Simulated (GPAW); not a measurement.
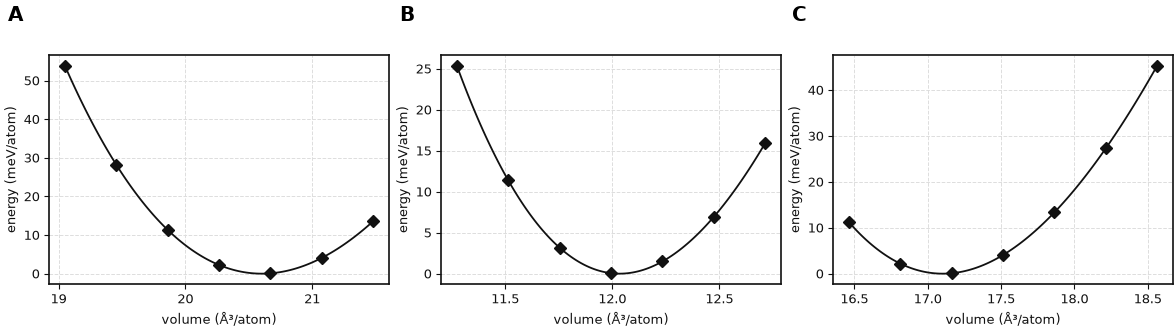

Each panel shows the energy against volume for one of these solids: Cu, Cmcm (No. 63); InPd, Pm-3m (No. 221); PtSe₂, P-3m1 (No. 164).

Calculation (GPAW 26.7.0): PAW DFT in plane waves, on a grid or in atomic orbitals, no spin polarisation; energies at scaled volumes of the given cell, shape and fractions fixed, counted from the fit's minimum, third-order Birch-Murnaghan fit. Level: PBEsol.

**Match the panels to the solids.**

A is PtSe₂ (energy from 0.09 meV/atom to 53.84 meV/atom, V0 20.6 Å³/atom, B0 126 GPa); B is Cu (energy from 0.06 meV/atom to 25.37 meV/atom, V0 12.03 Å³/atom, B0 148 GPa); C is InPd (energy from 0.10 meV/atom to 45.30 meV/atom, V0 17.1 Å³/atom, B0 139 GPa).

For Cu, limits of the calculation: the atomic fractions, and in a volume scan the shape, are frozen while scaling, which makes layered, chain and framework solids too stiff.

For PtSe₂, limits of the calculation: spin-orbit coupling left out, heavy elements; the atomic fractions, and in a volume scan the shape, are frozen while scaling, which makes layered, chain and framework solids too stiff.

Run times: 3 timed runs behind this (PBEsol equation of state; inputs of 2 to 3 atoms) took 2.1 to 18 min of wall time each, on one thread of Arm Neoverse V1 or Arm Neoverse V2. The hosts were shared with other jobs, which can slow a run.
